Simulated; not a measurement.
**Field-gradient calculation, with input and output: C (charge +1) (part 2 of 3)**

The same run, continued: C (defect cell, 53 atoms in the cell, total charge +1); DFT, PBE, plane waves, PAW, spin-polarised; cutoff 780 eV, 3×3×3 k-mesh, Gaussian smearing of 0.01 eV, collinear spins. The structure derives from an entry of the Crystallography Open Database.

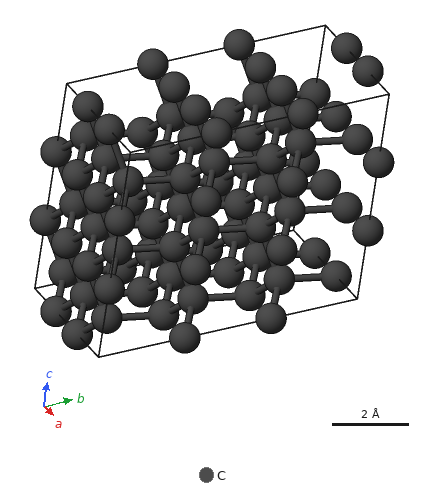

*The structure (ball-and-stick view of the cell of the calculation, seen slightly off an axis).*

Output, continued
```
--- PAW observables at the nuclei: V_zz in 10²¹ V/m², potentials from the cell's mean, atoms counted from 1 ---
  atom   1  C  V_zz =    +0.760547   η = 0.4206   by run symmetry: allowed
            electrostatic potential = -418.586560 V   contact ρ = 867.276803 e/Å³   contact ρ_s (e/Å³): all electrons +0.027221, valence +0.023915
  atom   2  C  V_zz =    +0.760547   η = 0.4206   by run symmetry: allowed
            electrostatic potential = -418.586560 V   contact ρ = 867.276803 e/Å³   contact ρ_s (e/Å³): all electrons +0.027221, valence +0.023915
  atom   3  C  V_zz =    +0.760547   η = 0.4206   by run symmetry: allowed
            electrostatic potential = -418.586560 V   contact ρ = 867.276803 e/Å³   contact ρ_s (e/Å³): all electrons +0.027221, valence +0.023915
  atom   4  C  V_zz =    -0.166590   η = 0.0000   by run symmetry: allowed
            electrostatic potential = -418.727166 V   contact ρ = 867.166598 e/Å³   contact ρ_s (e/Å³): all electrons -0.008682, valence -0.010275
  atom   5  C  V_zz =    +0.760547   η = 0.4206   by run symmetry: allowed
            electrostatic potential = -418.586560 V   contact ρ = 867.276803 e/Å³   contact ρ_s (e/Å³): all electrons +0.027221, valence +0.023915
  atom   6  C  V_zz =    +0.760547   η = 0.4206   by run symmetry: allowed
            electrostatic potential = -418.586560 V   contact ρ = 867.276803 e/Å³   contact ρ_s (e/Å³): all electrons +0.027221, valence +0.023915
  atom   7  C  V_zz =    +0.760547   η = 0.4206   by run symmetry: allowed
            electrostatic potential = -418.586560 V   contact ρ = 867.276803 e/Å³   contact ρ_s (e/Å³): all electrons +0.027221, valence +0.023915
  atom   8  C  V_zz =    -0.064807   η = 0.0000   by run symmetry: allowed
            electrostatic potential = -418.930276 V   contact ρ = 867.141412 e/Å³   contact ρ_s (e/Å³): all electrons -0.002409, valence -0.003085
  atom   9  C  V_zz =    +0.760547   η = 0.4206   by run symmetry: allowed
            electrostatic potential = -418.586560 V   contact ρ = 867.276803 e/Å³   contact ρ_s (e/Å³): all electrons +0.027221, valence +0.023915
  atom  10  C  V_zz =    -0.166590   η = 0.0000   by run symmetry: allowed
            electrostatic potential = -418.727166 V   contact ρ = 867.166598 e/Å³   contact ρ_s (e/Å³): all electrons -0.008682, valence -0.010275
  atom  11  C  V_zz =    +0.760547   η = 0.4206   by run symmetry: allowed
            electrostatic potential = -418.586560 V   contact ρ = 867.276803 e/Å³   contact ρ_s (e/Å³): all electrons +0.027221, valence +0.023915
  atom  12  C  V_zz =    -0.166590   η = 0.0000   by run symmetry: allowed
            electrostatic potential = -418.727166 V   contact ρ = 867.166598 e/Å³   contact ρ_s (e/Å³): all electrons -0.008682, valence -0.010275
  atom  13  C  V_zz =    -0.166590   η = 0.0000   by run symmetry: allowed
            electrostatic potential = -418.727166 V   contact ρ = 867.166598 e/Å³   contact ρ_s (e/Å³): all electrons -0.008682, valence -0.010275
  atom  14  C  V_zz =    -0.004264   η = 0.5310   by run symmetry: allowed
            electrostatic potential = -418.935480 V   contact ρ = 867.132747 e/Å³   contact ρ_s (e/Å³): all electrons -0.000961, valence -0.001485
  atom  15  C  V_zz =    +0.760547   η = 0.4206   by run symmetry: allowed
            electrostatic potential = -418.586560 V   contact ρ = 867.276803 e/Å³   contact ρ_s (e/Å³): all electrons +0.027221, valence +0.023915
  atom  16  C  V_zz =    -0.004264   η = 0.5310   by run symmetry: allowed
            electrostatic potential = -418.935480 V   contact ρ = 867.132747 e/Å³   contact ρ_s (e/Å³): all electrons -0.000961, valence -0.001485
  atom  17  C  V_zz =    -0.004264   η = 0.5310   by run symmetry: allowed
            electrostatic potential = -418.935480 V   contact ρ = 867.132747 e/Å³   contact ρ_s (e/Å³): all electrons -0.000961, valence -0.001485
  atom  18  C  V_zz =    +0.760547   η = 0.4206   by run symmetry: allowed
            electrostatic potential = -418.586560 V   contact ρ = 867.276803 e/Å³   contact ρ_s (e/Å³): all electrons +0.027221, valence +0.023915
  atom  19  C  V_zz =    +0.760547   η = 0.4206   by run symmetry: allowed
            electrostatic potential = -418.586560 V   contact ρ = 867.276803 e/Å³   contact ρ_s (e/Å³): all electrons +0.027221, valence +0.023915
  atom  20  C  V_zz =    -0.064807   η = 0.0000   by run symmetry: allowed
            electrostatic potential = -418.930276 V   contact ρ = 867.141412 e/Å³   contact ρ_s (e/Å³): all electrons -0.002409, valence -0.003085
  atom  21  C  V_zz =    +0.760547   η = 0.4206   by run symmetry: allowed
            electrostatic potential = -418.586560 V   contact ρ = 867.276803 e/Å³   contact ρ_s (e/Å³): all electrons +0.027221, valence +0.023915
  atom  22  C  V_zz =    -0.004264   η = 0.5310   by run symmetry: allowed
            electrostatic potential = -418.935480 V   contact ρ = 867.132747 e/Å³   contact ρ_s (e/Å³): all electrons -0.000961, valence -0.001485
  atom  23  C  V_zz =    -0.004264   η = 0.5310   by run symmetry: allowed
            electrostatic potential = -418.935480 V   contact ρ = 867.132747 e/Å³   contact ρ_s (e/Å³): all electrons -0.000961, valence -0.001485
  atom  24  C  V_zz =    -0.064807   η = 0.0000   by run symmetry: allowed
            electrostatic potential = -418.930276 V   contact ρ = 867.141412 e/Å³   contact ρ_s (e/Å³): all electrons -0.002409, valence -0.003085
  atom  25  C  V_zz =    -0.004264   η = 0.5310   by run symmetry: allowed
            electrostatic potential = -418.935480 V   contact ρ = 867.132747 e/Å³   contact ρ_s (e/Å³): all electrons -0.000961, valence -0.001485
  atom  26  C  V_zz =    -0.064807   η = 0.0000   by run symmetry: allowed
            electrostatic potential = -418.930276 V   contact ρ = 867.141412 e/Å³   contact ρ_s (e/Å³): all electrons -0.002409, valence -0.003085
  atom  27  C  V_zz =    +3.462294   η = 0.0000   by run symmetry: allowed
            electrostatic potential = -418.184301 V   contact ρ = 869.051948 e/Å³   contact ρ_s (e/Å³): all electrons +0.984762, valence +1.093280
  atom  28  C  V_zz =    +0.670745   η = 0.4173   by run symmetry: allowed
            electrostatic potential = -418.440869 V   contact ρ = 867.485811 e/Å³   contact ρ_s (e/Å³): all electrons +0.213826, valence +0.213794
  atom  29  C  V_zz =    +3.462294   η = 0.0000   by run symmetry: allowed
            electrostatic potential = -418.184301 V   contact ρ = 869.051948 e/Å³   contact ρ_s (e/Å³): all electrons +0.984762, valence +1.093280
  atom  30  C  V_zz =    +0.670745   η = 0.4173   by run symmetry: allowed
            electrostatic potential = -418.440869 V   contact ρ = 867.485811 e/Å³   contact ρ_s (e/Å³): all electrons +0.213826, valence +0.213794
  atom  31  C  V_zz =    +0.670745   η = 0.4173   by run symmetry: allowed
            electrostatic potential = -418.440869 V   contact ρ = 867.485811 e/Å³   contact ρ_s (e/Å³): all electrons +0.213826, valence +0.213794
  atom  32  C  V_zz =    +0.261913   η = 0.1968   by run symmetry: allowed
            electrostatic potential = -418.872177 V   contact ρ = 867.190306 e/Å³   contact ρ_s (e/Å³): all electrons +0.010658, valence +0.012506
  atom  33  C  V_zz =    +3.462294   η = 0.0000   by run symmetry: allowed
            electrostatic potential = -418.184301 V   contact ρ = 869.051948 e/Å³   contact ρ_s (e/Å³): all electrons +0.984762, valence +1.093280
  atom  34  C  V_zz =    +0.261913   η = 0.1968   by run symmetry: allowed
            electrostatic potential = -418.872177 V   contact ρ = 867.190306 e/Å³   contact ρ_s (e/Å³): all electrons +0.010658, valence +0.012506
  atom  35  C  V_zz =    +0.261913   η = 0.1968   by run symmetry: allowed
            electrostatic potential = -418.872177 V   contact ρ = 867.190306 e/Å³   contact ρ_s (e/Å³): all electrons +0.010658, valence +0.012506
  atom  36  C  V_zz =    +0.670745   η = 0.4173   by run symmetry: allowed
            electrostatic potential = -418.440869 V   contact ρ = 867.485811 e/Å³   contact ρ_s (e/Å³): all electrons +0.213826, valence +0.213794
  atom  37  C  V_zz =    +0.670745   η = 0.4173   by run symmetry: allowed
            electrostatic potential = -418.440869 V   contact ρ = 867.485811 e/Å³   contact ρ_s (e/Å³): all electrons +0.213826, valence +0.213794
  atom  38  C  V_zz =    +0.261913   η = 0.1968   by run symmetry: allowed
            electrostatic potential = -418.872177 V   contact ρ = 867.190306 e/Å³   contact ρ_s (e/Å³): all electrons +0.010658, valence +0.012506
  atom  39  C  V_zz =    +0.670745   η = 0.4173   by run symmetry: allowed
            electrostatic potential = -418.440869 V   contact ρ = 867.485811 e/Å³   contact ρ_s (e/Å³): all electrons +0.213826, valence +0.213794
  atom  40  C  V_zz =    +0.168719   η = 0.0000   by run symmetry: allowed
            electrostatic potential = -418.879293 V   contact ρ = 867.162268 e/Å³   contact ρ_s (e/Å³): all electrons +0.008726, valence +0.010126
  atom  41  C  V_zz =    +0.168719   η = 0.0000   by run symmetry: allowed
            electrostatic potential = -418.879293 V   contact ρ = 867.162268 e/Å³   contact ρ_s (e/Å³): all electrons +0.008726, valence +0.010126
  atom  42  C  V_zz =    +0.261913   η = 0.1968   by run symmetry: allowed
            electrostatic potential = -418.872177 V   contact ρ = 867.190306 e/Å³   contact ρ_s (e/Å³): all electrons +0.010658, valence +0.012506
  atom  43  C  V_zz =    +0.168719   η = 0.0000   by run symmetry: allowed
            electrostatic potential = -418.879293 V   contact ρ = 867.162268 e/Å³   contact ρ_s (e/Å³): all electrons +0.008726, valence +0.010126
  atom  44  C  V_zz =    +0.261913   η = 0.1968   by run symmetry: allowed
            electrostatic potential = -418.872177 V   contact ρ = 867.190306 e/Å³   contact ρ_s (e/Å³): all electrons +0.010658, valence +0.012506
  atom  45  C  V_zz =    +3.462294   η = 0.0000   by run symmetry: allowed
            electrostatic potential = -418.184301 V   contact ρ = 869.051948 e/Å³   contact ρ_s (e/Å³): all electrons +0.984762, valence +1.093280
  atom  46  C  V_zz =    +0.261913   η = 0.1968   by run symmetry: allowed
            electrostatic potential = -418.872177 V   contact ρ = 867.190306 e/Å³   contact ρ_s (e/Å³): all electrons +0.010658, valence +0.012506
  atom  47  C  V_zz =    +0.261913   η = 0.1968   by run symmetry: allowed
            electrostatic potential = -418.872177 V   contact ρ = 867.190306 e/Å³   contact ρ_s (e/Å³): all electrons +0.010658, valence +0.012506
  atom  48  C  V_zz =    +0.261913   η = 0.1968   by run symmetry: allowed
            electrostatic potential = -418.872177 V   contact ρ = 867.190306 e/Å³   contact ρ_s (e/Å³): all electrons +0.010658, valence +0.012506
  atom  49  C  V_zz =    +0.168719   η = 0.0000   by run symmetry: allowed
            electrostatic potential = -418.879293 V   contact ρ = 867.162268 e/Å³   contact ρ_s (e/Å³): all electrons +0.008726, valence +0.010126
  atom  50  C  V_zz =    +0.261913   η = 0.1968   by run symmetry: allowed
            electrostatic potential = -418.872177 V   contact ρ = 867.190306 e/Å³   contact ρ_s (e/Å³): all electrons +0.010658, valence +0.012506
  atom  51  C  V_zz =    +0.261913   η = 0.1968   by run symmetry: allowed
            electrostatic potential = -418.872177 V   contact ρ = 867.190306 e/Å³   contact ρ_s (e/Å³): all electrons +0.010658, valence +0.012506
  atom  52  C  V_zz =    +0.261913   η = 0.1968   by run symmetry: allowed
            electrostatic potential = -418.872177 V   contact ρ = 867.190306 e/Å³   contact ρ_s (e/Å³): all electrons +0.010658, valence +0.012506
  atom  53  C  V_zz =    -0.000000   η = 0.0000   by run symmetry: forbidden
            electrostatic potential = -418.992911 V   contact ρ = 867.143772 e/Å³   contact ρ_s (e/Å³): all electrons +0.005312, valence +0.005860
--- Band table (eV; the first three rows and the last of 8) ---
  k-point 0 ↑: bands = ["-8.3438", "-5.4993", "-5.4993", "-5.4993", "-5.4426", "-5.3191", "-5.3191", "-5.3191", "-4.9147", "-4.4484", "-4.4484", "-4.3548", "-4.3548", "-4.3548", "-3.5350", "-1.0779", "-1.0779", "-1.0290", "-1.0290", "-1.0290", "-0.9982", "-0.9982", "-0.9982", "-0.9115", "-0.9115", "-0.9115", "0.3876", "2.0650", "2.0650", "2.0650", "2.1128", "2.1128", "2.1493", "2.1493", "2.1493", "2.2116", "2.2116", "2.2116", "2.9493", "3.6110", "3.6110", "3.6110", "3.6424", "3.6498", "3.6498", "3.6498", "3.7094", "3.7094", "3.7162", "3.7162", "3.7162", "3.7353", "3.7601", "3.7601", "3.7601", "4.4156", "4.4156", "4.4156", "5.0433", "5.8565", "5.8565", "5.9720", "5.9720", "5.9720", "7.6772", "7.6772", "7.6772", "7.6886", "7.6886", "7.6886", "7.7200", "7.7200", "7.7200", "8.0464", "8.0464", "8.0464", "8.2971", "8.2971", "8.2971", "8.3263", "8.3343", "8.3343", "8.3596", "8.3638", "8.3638", "8.3638", "9.3249", "9.3249", "9.3249", "10.6191", "10.6191", "10.6388", "10.6388", "10.6388", "10.7263", "10.7263", "10.7263", "10.7331", "10.7331", "10.7331", "10.7442", "10.7442", "12.4646", "12.4646", "12.4646", "14.1839", "14.1839", "14.1839", "17.2308", "17.2308", "17.3722", "17.3722", "17.3722", "17.4930", "18.7867", "18.7867", "18.7867", "19.3747", "19.3747", "19.3747", "19.4311", "19.4311", "19.4311", "19.5693", "19.5693", "19.6880", "19.6880", "19.6880", "19.9054", "20.8768", "20.8768", "20.8768", "20.8842", "20.8842", "21.0007", "21.2449", "21.2449", "21.2449", "21.3030", "21.3030", "21.3352", "21.3352", "21.3352", "21.3446", "21.3446", "21.3446", "21.4467", "21.4467", "21.5053", "21.5053", "21.5053", "21.5848", "21.6913", "21.6913", "21.6913", "22.6763", "22.6763", "22.6763", "23.2925", "25.8937"]
  k-point 1 ↑: bands = ["-8.0100", "-7.0011", "-5.7395", "-5.7395", "-5.5946", "-5.3895", "-5.3895", "-5.0916", "-4.4405", "-4.4405", "-4.1491", "-3.2292", "-2.9120", "-2.9120", "-2.8068", "-2.8068", "-2.7302", "-2.2496", "-0.9508", "-0.9508", "-0.9344", "-0.9026", "-0.9026", "-0.7974", "-0.7855", "-0.7855", "0.1864", "0.6851", "1.4479", "1.4747", "1.4747", "1.6488", "1.6488", "1.8309", "1.8827", "1.8827", "2.2417", "2.4854", "2.4854", "2.5933", "2.9136", "2.9136", "3.3467", "3.8558", "3.8558", "4.4270", "4.5469", "4.5469", "4.6070", "4.7541", "4.7944", "4.7944", "4.9515", "4.9515", "4.9830", "5.3236", "5.3236", "5.6542", "5.8746", "5.8746", "6.2854", "6.3723", "6.3723", "6.5576", "6.6033", "6.6033", "7.2238", "7.3305", "7.4152", "7.4152", "7.4809", "7.4891", "7.4891", "7.5471", "7.5471", "7.5724", "7.9674", "7.9955", "7.9955", "8.1411", "8.5951", "8.6616", "8.6616", "8.7644", "8.7644", "8.9407", "8.9407", "9.3263", "9.4569", "9.6366", "9.6366", "9.7902", "9.9644", "10.0246", "10.0246", "10.3478", "10.3478", "10.4161", "10.4161", "10.5198", "10.9214", "11.2358", "11.2358", "12.1670", "12.1670", "13.0599", "13.9588", "13.9588", "18.0073", "18.0073", "18.0602", "18.2595", "18.2595", "18.4160", "18.7136", "18.7136", "18.8715", "19.5034", "19.5034", "19.8240", "19.9866", "19.9866", "20.2576", "20.5173", "20.5173", "20.5249", "20.5732", "20.5732", "20.7107", "20.7107", "20.7653", "20.8034", "20.8794", "20.8794", "21.0064", "21.0641", "21.0641", "21.3648", "21.4940", "21.4940", "21.6646", "21.6646", "21.7101", "21.7857", "22.0633", "22.0633", "22.3633", "22.6718", "22.6718", "22.7450", "22.7886", "22.7899", "22.7899", "22.9959", "22.9959", "23.0983", "23.1346", "23.1346", "23.2818", "23.3666"]
```

Time and hardware: the run behind this (53 atoms in its input) took 2.7 min of wall time on one thread of Arm Neoverse V2. Command: `dft run input.yaml --threads 1 --pin off --max-ram 3072MiB --backend cpu --events-out ev --progress --plain --runs-dir out`. The host was shared with other jobs. The program was a development build.
